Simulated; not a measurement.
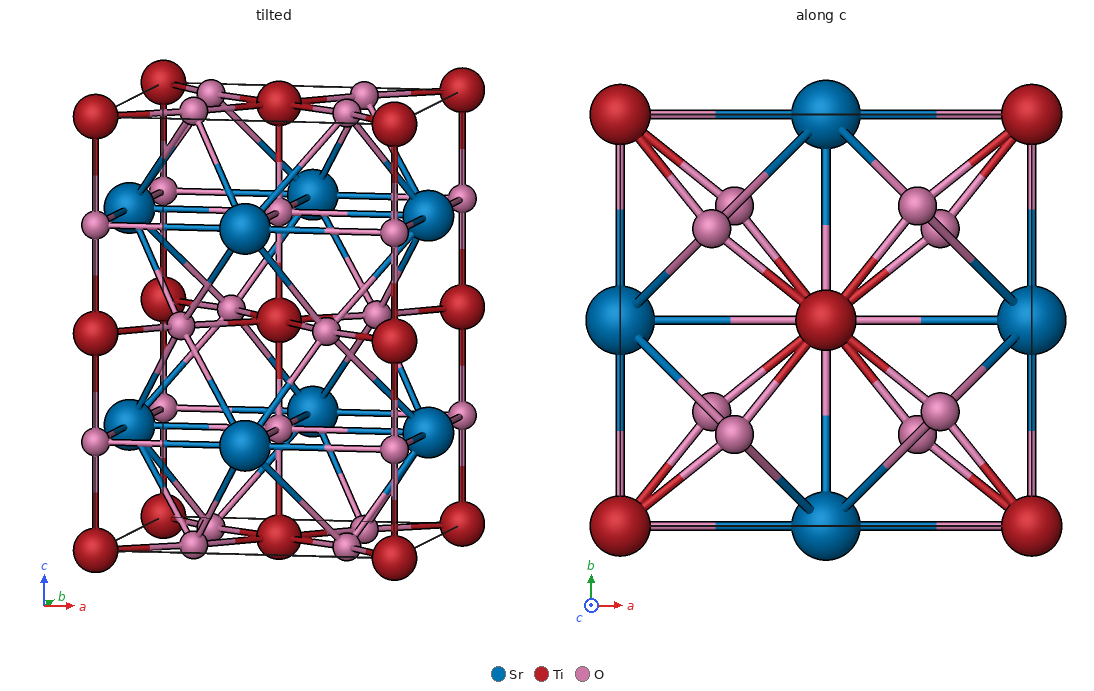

View slightly off an axis and along the c axis, drawn as a ball-and-stick model. Atoms at the boundary of the conventional unit cell (the box) are drawn once for each face, edge or corner they touch.

Give a description of the structure.

Chemical formula SrTiO3. Its lattice is body-centred tetragonal, its space group I4/mcm (No. 140). The cell has 20 atoms, namely 4 Sr, 4 Ti, 12 O. Each Sr has twelve O in a distorted cuboctahedral arrangement. Each Ti has six O in an octahedral arrangement. O is coordinated by four Sr and two Ti in a distorted octahedral arrangement. The bonds build a three-dimensional framework.

The structure was taken from a structure as deposited in the Crystallography Open Database. Earlier steps of the study may have refined or changed the cell and positions. It was run through an electronic-structure code as a DFT input.

A run of the PBE+U single point behind this (10 atoms in its input) took 10 s of wall time on 2 threads of AMD EPYC 7R43 (Zen 3), with a peak memory of 0.65 GiB. The host was shared with other jobs. The program was a development build.
